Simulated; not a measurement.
Run report: In$_{16}$O$_{23}$ (charge +2), field-gradient calculation (part 1 of 2)

The run: field-gradient calculation of In$_{16}$O$_{23}$ (defect cell, 39 atoms in the cell, total charge +2). Method and program: DFT, PBE, plane-wave PAW, default files, scalar-relativistic, no spin polarisation.

The structure derives from an entry of the Crystallography Open Database. It belongs to a series of runs on one base structure; here: O vacancy, charge +2, host positions. Figures and captions count atoms from 1; the log counts them from 0 in places.

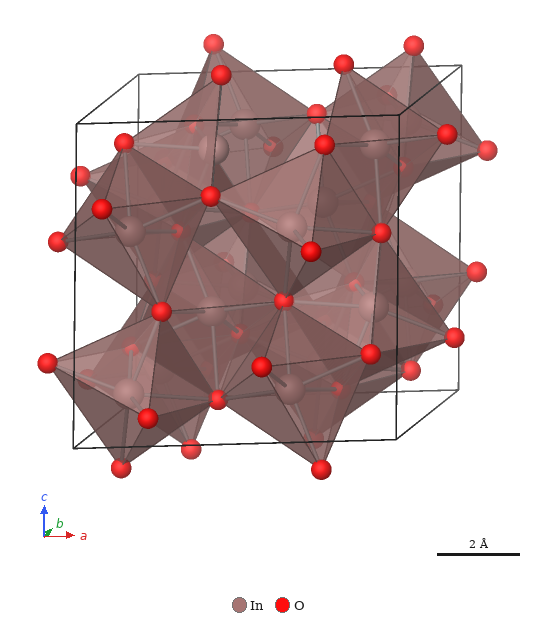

Figure 1. The structure (polyhedral view of the cell of the calculation, seen slightly off an axis; polyhedra are completed across the faces of the cell).

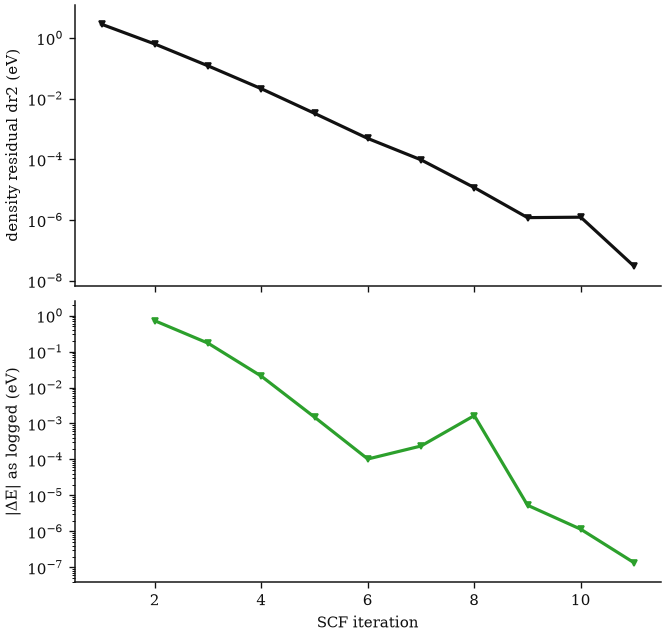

Figure 2. Convergence of the self-consistent field: density residual dr2 and size of the energy change against the SCF iteration. The residual falls almost steadily, with no more than small rises.

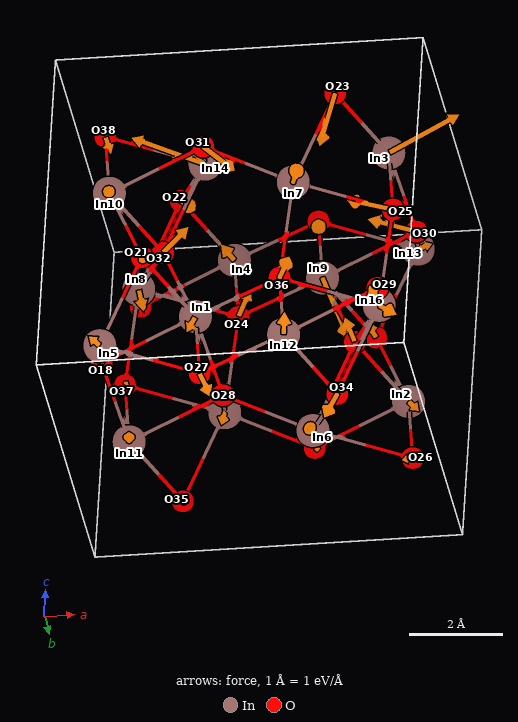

Figure 3. Forces on the atoms as orange arrows (ball-and-stick view of the cell of the calculation, seen at an oblique angle; atoms are numbered from 1 in the order of the input); the smallest are left out. The largest act on In3, In7 (1.79 eV/Å); In9, In14 (1.76 eV/Å); O23, O25 (1.39 eV/Å); O30, O31 (1.19 eV/Å), among others. The geometry is not a stationary point of this energy.

The input and output of the run follow.

### Input file
```yaml
crystal:
  lattice:
    - [-5.487, -3.167920927, 4.8366666667]
    - [5.487, -3.167920927, 4.8366666667]
    - [0.0, 6.335841854, 4.8366666667]
  atoms:
    - { symbol: In, position: [0.35731, 0.35731, 0.35731] }
    - { symbol: In, position: [0.85731, 0.85731, 0.35731] }
    - { symbol: In, position: [0.85731, 0.35731, 0.85731] }
    - { symbol: In, position: [0.35731, 0.85731, 0.85731] }
    - { symbol: In, position: [0.14269, 0.14269, 0.14269] }
    - { symbol: In, position: [0.64269, 0.64269, 0.14269] }
    - { symbol: In, position: [0.64269, 0.14269, 0.64269] }
    - { symbol: In, position: [0.14269, 0.64269, 0.64269] }
    - { symbol: In, position: [0.64269, 0.64269, 0.64269] }
    - { symbol: In, position: [0.14269, 0.14269, 0.64269] }
    - { symbol: In, position: [0.14269, 0.64269, 0.14269] }
    - { symbol: In, position: [0.64269, 0.14269, 0.14269] }
    - { symbol: In, position: [0.85731, 0.85731, 0.85731] }
    - { symbol: In, position: [0.35731, 0.35731, 0.85731] }
    - { symbol: In, position: [0.35731, 0.85731, 0.35731] }
    - { symbol: In, position: [0.85731, 0.35731, 0.35731] }
    - { symbol: O, position: [0.101, 0.899, 0.75] }
    - { symbol: O, position: [0.101, 0.399, 0.25] }
    - { symbol: O, position: [0.601, 0.899, 0.25] }
    - { symbol: O, position: [0.75, 0.601, 0.399] }
    - { symbol: O, position: [0.25, 0.101, 0.399] }
    - { symbol: O, position: [0.25, 0.601, 0.899] }
    - { symbol: O, position: [0.75, 0.101, 0.899] }
    - { symbol: O, position: [0.399, 0.75, 0.601] }
    - { symbol: O, position: [0.899, 0.25, 0.601] }
    - { symbol: O, position: [0.899, 0.75, 0.101] }
    - { symbol: O, position: [0.399, 0.25, 0.101] }
    - { symbol: O, position: [0.399, 0.601, 0.25] }
    - { symbol: O, position: [0.899, 0.101, 0.25] }
    - { symbol: O, position: [0.899, 0.601, 0.75] }
    - { symbol: O, position: [0.399, 0.101, 0.75] }
    - { symbol: O, position: [0.25, 0.399, 0.601] }
    - { symbol: O, position: [0.75, 0.899, 0.601] }
    - { symbol: O, position: [0.75, 0.399, 0.101] }
    - { symbol: O, position: [0.25, 0.899, 0.101] }
    - { symbol: O, position: [0.601, 0.25, 0.399] }
    - { symbol: O, position: [0.101, 0.75, 0.399] }
    - { symbol: O, position: [0.101, 0.25, 0.899] }
    - { symbol: O, position: [0.601, 0.75, 0.899] }
total_charge: 2
kpoints:
  mp_grid: { grid: [3, 3, 3] }
scf:
  occupations: { method: fermi_dirac, width: 0.01 }
hamiltonian:
  xc: pbe
  pseudopotentials: { kind: paw }
output:
  forces: true
  stress: true
  populations: true
  efg:
    quadrupole_moments_barn: { In: 0.772, O: -0.02558 }
    contact_densities: true
```

Run as:
```bash
dft run input.yaml --threads 1 --pin off --max-ram 3072MiB --backend cpu --events-out ev --progress --plain --runs-dir out
```

### The program's output
```
In: output.efg is read without spin–orbit coupling, which moves field gradients at and beside such atoms by some per cent and up to a factor of two; PAW files take it under magnetization.noncollinear and magnetization.spin_orbit
Engine: dft, x86_64-unknown-linux-gnu
Pseudopotentials: kind: paw
Pseudopotential: In, paw, valence charge 13, recommended cutoff 420 eV (normal), In.paw
Pseudopotential: O, paw, valence charge 6, recommended cutoff 420 eV (normal), O.paw
Functional definition: PBE
  parameter kappa = 0.804
  parameter beta = 0.06672455060314922
  exchange = pbe_x(kappa = kappa, mu = beta*pi^2/3)
  correlation = pbe_c(beta = beta)
Crystal: 39 atoms, lattice volume = 504.437 Å³
Basis set: ecut = 420 eV, 9899 PW (Γ), exchange–correlation on 108×108×108 points (8 copies of the dense FFT grid, shifted against one another)
Bands: 211, of which v1, the nominal top of the filled ones, is band 172 counted from 1 (171 counted from 0)
Symmetry: 2 space group operations
Space group: C2 (ITA 5), of the structure as read, at distance tolerance 8.0e-5 Å
k-points: 10 of 27 (time reversal used)
Non-local potential: In, projectors of the file, l = 0: 2, l = 1: 2, l = 2: 2, l = 3: 2
Non-local potential: O, projectors of the file, l = 0: 2, l = 1: 2, l = 2: 1
PAW form: soft (Blöchl's): semilocal exchange-correlation on the pseudo side does not see the compensation charge
PAW one-centre angular grid: In, 590 points (default); XC on 64 Gauss nodes
PAW one-centre angular grid: O, 110 points (default); XC on 64 Gauss nodes
Initial density: superposition of atomic densities (neutral atoms scaled as one to the charged cell's electrons: chi_scale 0, normalization atom), corrected by the library's trained network
Initial wavefunctions: pseudopotential atomic-orbital guess
Functional: x = pbe(κ = 0.804, μ = 0.2195149727645171), c = pbe(β = 0.06672455060314922)
SCF iter   1: F=—  HF=-102637.871943 eV  |F-HF|=—  |Δ(HF+E_count)|=         —  Δρ=1.66e-2  dr2=2.82e0  ethr=1.77e-3  ⟨swp⟩=6.0  Hψ=8438  notcnv=0  defer=43
preconditioner: auto → Resta (q_TF=auto, 2.560 Å⁻¹)  ε∞=4.5  [insulator: Δε(μ)=0.635 eV  Ē_g=16.293 eV  σ=0.010 eV  W_gap=1.00  n_scr=152 (ndim 8)  ℏωp=30.7 eV  f_vac=0.017  D(μ)=0.00/eV (n_scr^D=0)  ε∞_Penn≈4.5]
SCF iter   2: F=—  HF=-102637.153607 eV  |F-HF|=—  |Δ(HF+E_count)|=   7.18e-1  Δρ=7.03e-3  dr2=6.30e-1  ethr=8.20e-4  ⟨swp⟩=3.0  Hψ=3967  notcnv=0  defer=342
SCF iter   3: F=—  HF=-102636.982800 eV  |F-HF|=—  |Δ(HF+E_count)|=   1.71e-1  Δρ=4.23e-3  dr2=1.20e-1  ethr=1.83e-4  ⟨swp⟩=3.0  Hψ=3347  notcnv=0  defer=342
SCF iter   4: F=—  HF=-102636.962071 eV  |F-HF|=—  |Δ(HF+E_count)|=   2.07e-2  Δρ=1.99e-3  dr2=2.12e-2  ethr=3.49e-5  ⟨swp⟩=2.2  Hψ=3412  notcnv=0  defer=342
SCF iter   5: F=—  HF=-102636.960573 eV  |F-HF|=—  |Δ(HF+E_count)|=   1.50e-3  Δρ=7.99e-4  dr2=3.27e-3  ethr=6.17e-6  ⟨swp⟩=2.2  Hψ=3494  notcnv=0  defer=342
SCF iter   6: F=—  HF=-102636.960677 eV  |F-HF|=—  |Δ(HF+E_count)|=   1.03e-4  Δρ=2.93e-4  dr2=4.87e-4  ethr=9.50e-7  ⟨swp⟩=2.0  Hψ=3530  notcnv=0  defer=342
SCF iter   7: F=—  HF=-102636.960914 eV  |F-HF|=—  |Δ(HF+E_count)|=   2.37e-4  Δρ=1.39e-4  dr2=9.62e-5  ethr=1.42e-7  ⟨swp⟩=2.0  Hψ=3384  notcnv=0  defer=342
SCF iter   8: F=—  HF=-102636.962579 eV  |F-HF|=—  |Δ(HF+E_count)|=   1.66e-3  Δρ=5.50e-5  dr2=1.17e-5  ethr=2.80e-8  ⟨swp⟩=2.0  Hψ=3761  notcnv=0  defer=342
SCF iter   9: F=—  HF=-102636.962584 eV  |F-HF|=—  |Δ(HF+E_count)|=   5.35e-6  Δρ=1.59e-5  dr2=1.20e-6  ethr=3.39e-9  ⟨swp⟩=2.0  Hψ=3391  notcnv=0  defer=342
SCF iter  10: F=—  HF=-102636.962585 eV  |F-HF|=—  |Δ(HF+E_count)|=   1.15e-6  Δρ=1.62e-5  dr2=1.24e-6  ethr=3.49e-10  ⟨swp⟩=2.0  Hψ=3489  notcnv=0  defer=342
SCF iter  11: F=-102636.962585 eV  HF=-102636.962585 eV  |F-HF|=2.48e-8  |Δ(HF+E_count)|=   1.35e-7  Δρ=2.45e-6  dr2=3.01e-8  ethr=2.91e-11  ⟨swp⟩=10.2  Hψ=12093  notcnv=0
SCF 1 converged in 11 iterations: F = -102636.962585 eV  dr2 = 3.01e-8
  greatest PAW one-centre occupation: 0.990 electrons in one spin orbital (limit 2), on the In atom at site 5 (counted from 0), in its partial waves of l = 2
SCF converged after 11 iterations
Free energy (F): -102636.962585 eV
Harris-Foulkes:  -102636.962585 eV  (|F-HF|=2.48e-8)
Internal energy: -102636.962499 eV  (E = F + TS)
E sigma→0 (E₀):  -102636.962542 eV
Entropy (-TS):   -0.000086 eV (-0.002 meV/atom)
Fermi energy:    9.075685 eV
--- Per-component energies (eV) ---
  E_band       = 86.816465
  E_kinetic    = 7933.610326
  E_local      = -23607.861523  (includes V_loc(G=0)·N_el)
  E_nonlocal   = 7040.848961
  E_hartree    = 9120.391136
  E_xc         = -5100.835489
  E_vxc        = -3708.022955  (∫ρ·V_xc dr)
  E_paw        = -70205.278796  (= ΣΔE_a)
  E_vpaw       = -5812.597955  (= ΣTr[D̂ρ^β])
  E_aug_tail   = 0.055502  (compensation charges beyond the density's cutoff)
  E_ewald      = -27817.892616
  E_smearing   = -0.000086  (= −TS)
  E_closure    = -0.000000  (closes the sum)
  E_deformation_potential = 35.288286  (in the stress; not in F)
  Σ components = -102636.962585   (vs F -102636.962585, Δ=0.00e0)
--- Forces (eV/Å), atoms counted from 1 ---
  atom   1  In     0.31451404    -0.23956180    -0.20051367
  atom   2  In     0.01206597    -0.31352453     0.20007031
  atom   3  In    -1.36688327     0.05472912     1.15824154
  atom   4  In     0.17224164     0.51419318     0.00651625
  atom   5  In     0.01206597     0.31352453    -0.20007031
  atom   6  In     0.31451404     0.23956180     0.20051367
  atom   7  In    -1.36688327    -0.05472912    -1.15824154
  atom   8  In     0.17224164    -0.51419318    -0.00651625
  atom   9  In     0.88483184    -1.27655206     0.82138266
  atom  10  In    -0.26018867     0.03115668    -0.26414153
  atom  11  In     0.07105826     0.25885141     0.23382893
  atom  12  In    -0.36270009     0.43654925    -0.00852421
  atom  13  In    -0.26018867    -0.03115668     0.26414153
  atom  14  In     0.88483184     1.27655206    -0.82138266
  atom  15  In     0.07105826    -0.25885141    -0.23382893
  atom  16  In    -0.36270009    -0.43654925     0.00852421
  atom  17  O     -0.21533641     0.00000000     0.00000000
  atom  18  O     -0.14543333     0.09182045    -0.02836968
  atom  19  O     -0.14543333    -0.09182045     0.02836968
  atom  20  O     -0.01772345     0.64241333     0.03677926
  atom  21  O      0.15602994    -0.06423036     0.22514002
  atom  22  O     -0.51907339    -0.44253344    -0.24605897
  atom  23  O      1.14249670    -0.79237953    -0.01309829
  atom  24  O     -0.51907339     0.44253344     0.24605897
  atom  25  O      1.14249670     0.79237953     0.01309829
  atom  26  O      0.15602994     0.06423036    -0.22514002
  atom  27  O     -0.01772345    -0.64241333    -0.03677926
  atom  28  O     -0.02235177     0.00000000     0.00000000
  atom  29  O      0.38999241     0.00000000     0.00000000
  atom  30  O      0.31727832     0.68321542    -0.92063527
  atom  31  O      0.31727832    -0.68321542     0.92063527
  atom  32  O     -0.49039047     0.29993752     0.63922762
  atom  33  O      0.06509302     0.44579543     0.01647206
  atom  34  O      0.06461240    -0.43420049    -0.69048250
  atom  35  O     -0.11398754    -0.06600275    -0.05533122
  atom  36  O      0.06461240     0.43420049     0.69048250
  atom  37  O     -0.11398754     0.06600275     0.05533122
  atom  38  O      0.06509302    -0.44579543    -0.01647206
  atom  39  O     -0.49039047    -0.29993752    -0.63922762
  max |Σ_I F_I| component: 1.19e-5 eV/Å
--- Stress (GPa, compression-positive) ---
        9.654156       0.000000       0.000000
        0.000000       9.398694      -0.103038
        0.000000      -0.103038       7.915915
  P = ⅓ Tr σ = 8.9896 GPa (89.896 kbar)
--- PAW observables at the nuclei: V_zz in 10²¹ V/m², potentials from the cell's mean, atoms counted from 1 ---
  atom   1  In V_zz =    +4.805023   η = 0.4581   by run symmetry: allowed   C_q = +89.6948 MHz
            electrostatic potential = -7941.749091 V   contact ρ = 1132923.430755 e/Å³
  atom   2  In V_zz =    +5.087342   η = 0.1806   by run symmetry: allowed   C_q = +94.9648 MHz
            electrostatic potential = -7941.902668 V   contact ρ = 1132922.794295 e/Å³
  atom   3  In V_zz =   +10.835461   η = 0.2054   by run symmetry: allowed   C_q = +202.2642 MHz
            electrostatic potential = -7940.830665 V   contact ρ = 1132938.975393 e/Å³
  atom   4  In V_zz =    +4.715688   η = 0.6322   by run symmetry: allowed   C_q = +88.0272 MHz
            electrostatic potential = -7941.617169 V   contact ρ = 1132923.311398 e/Å³
  atom   5  In V_zz =    +5.087342   η = 0.1806   by run symmetry: allowed   C_q = +94.9648 MHz
            electrostatic potential = -7941.902668 V   contact ρ = 1132922.794295 e/Å³
  atom   6  In V_zz =    +4.805023   η = 0.4581   by run symmetry: allowed   C_q = +89.6948 MHz
            electrostatic potential = -7941.749091 V   contact ρ = 1132923.430755 e/Å³
  atom   7  In V_zz =   +10.835461   η = 0.2054   by run symmetry: allowed   C_q = +202.2642 MHz
            electrostatic potential = -7940.830665 V   contact ρ = 1132938.975393 e/Å³
  atom   8  In V_zz =    +4.715688   η = 0.6322   by run symmetry: allowed   C_q = +88.0272 MHz
            electrostatic potential = -7941.617169 V   contact ρ = 1132923.311398 e/Å³
  atom   9  In V_zz =   +17.809033   η = 0.3202   by run symmetry: allowed   C_q = +332.4390 MHz
            electrostatic potential = -7940.532725 V   contact ρ = 1132947.425593 e/Å³
  atom  10  In V_zz =    +5.331029   η = 0.5182   by run symmetry: allowed   C_q = +99.5137 MHz
            electrostatic potential = -7941.587130 V   contact ρ = 1132923.302606 e/Å³
  atom  11  In V_zz =    +4.605499   η = 0.2560   by run symmetry: allowed   C_q = +85.9703 MHz
            electrostatic potential = -7941.906424 V   contact ρ = 1132922.695906 e/Å³
  atom  12  In V_zz =    +5.130137   η = 0.4023   by run symmetry: allowed   C_q = +95.7636 MHz
            electrostatic potential = -7941.658050 V   contact ρ = 1132923.401420 e/Å³
  atom  13  In V_zz =    +5.331029   η = 0.5182   by run symmetry: allowed   C_q = +99.5137 MHz
            electrostatic potential = -7941.587130 V   contact ρ = 1132923.302606 e/Å³
  atom  14  In V_zz =   +17.809033   η = 0.3202   by run symmetry: allowed   C_q = +332.4390 MHz
            electrostatic potential = -7940.532725 V   contact ρ = 1132947.425593 e/Å³
  atom  15  In V_zz =    +4.605499   η = 0.2560   by run symmetry: allowed   C_q = +85.9703 MHz
            electrostatic potential = -7941.906424 V   contact ρ = 1132922.695906 e/Å³
  atom  16  In V_zz =    +5.130137   η = 0.4023   by run symmetry: allowed   C_q = +95.7636 MHz
            electrostatic potential = -7941.658050 V   contact ρ = 1132923.401420 e/Å³
  atom  17  O  V_zz =    -5.167694   η = 0.5270   by run symmetry: allowed   C_q = +3.1963 MHz
            electrostatic potential = -627.567216 V   contact ρ = 2158.036416 e/Å³
  atom  18  O  V_zz =    -4.466538   η = 0.5215   by run symmetry: allowed   C_q = +2.7627 MHz
            electrostatic potential = -627.737821 V   contact ρ = 2158.016371 e/Å³
  atom  19  O  V_zz =    -4.466538   η = 0.5215   by run symmetry: allowed   C_q = +2.7627 MHz
            electrostatic potential = -627.737821 V   contact ρ = 2158.016371 e/Å³
  atom  20  O  V_zz =    -6.181782   η = 0.6990   by run symmetry: allowed   C_q = +3.8236 MHz
            electrostatic potential = -627.314327 V   contact ρ = 2158.485675 e/Å³
  atom  21  O  V_zz =    -4.904302   η = 0.5055   by run symmetry: allowed   C_q = +3.0334 MHz
            electrostatic potential = -627.657348 V   contact ρ = 2158.046061 e/Å³
  atom  22  O  V_zz =    +5.256551   η = 0.8318   by run symmetry: allowed   C_q = -3.2513 MHz
            electrostatic potential = -627.309214 V   contact ρ = 2158.459754 e/Å³
  atom  23  O  V_zz =    -5.724505   η = 0.6409   by run symmetry: allowed   C_q = +3.5407 MHz
            electrostatic potential = -627.038530 V   contact ρ = 2158.542664 e/Å³
  atom  24  O  V_zz =    +5.256551   η = 0.8318   by run symmetry: allowed   C_q = -3.2513 MHz
            electrostatic potential = -627.309214 V   contact ρ = 2158.459754 e/Å³
  atom  25  O  V_zz =    -5.724505   η = 0.6409   by run symmetry: allowed   C_q = +3.5407 MHz
            electrostatic potential = -627.038530 V   contact ρ = 2158.542664 e/Å³
  atom  26  O  V_zz =    -4.904302   η = 0.5055   by run symmetry: allowed   C_q = +3.0334 MHz
            electrostatic potential = -627.657348 V   contact ρ = 2158.046061 e/Å³
  atom  27  O  V_zz =    -6.181782   η = 0.6990   by run symmetry: allowed   C_q = +3.8236 MHz
            electrostatic potential = -627.314327 V   contact ρ = 2158.485675 e/Å³
  atom  28  O  V_zz =    -4.622287   η = 0.5567   by run symmetry: allowed   C_q = +2.8590 MHz
            electrostatic potential = -627.786665 V   contact ρ = 2158.005481 e/Å³
  atom  29  O  V_zz =    -4.295323   η = 0.4242   by run symmetry: allowed   C_q = +2.6568 MHz
            electrostatic potential = -627.759271 V   contact ρ = 2157.988440 e/Å³
  atom  30  O  V_zz =    +6.878529   η = 0.8133   by run symmetry: allowed   C_q = -4.2545 MHz
            electrostatic potential = -626.995323 V   contact ρ = 2158.711345 e/Å³
  atom  31  O  V_zz =    +6.878529   η = 0.8133   by run symmetry: allowed   C_q = -4.2545 MHz
            electrostatic potential = -626.995323 V   contact ρ = 2158.711345 e/Å³
  atom  32  O  V_zz =    -2.938513   η = 0.5753   by run symmetry: allowed   C_q = +1.8175 MHz
            electrostatic potential = -627.163086 V   contact ρ = 2158.517195 e/Å³
```

Time and hardware: the run behind this (39 atoms in its input) took 2.4 min of wall time on one thread of Intel Xeon Platinum 8488C (Sapphire Rapids). The machine was shared, and the program was a development build.
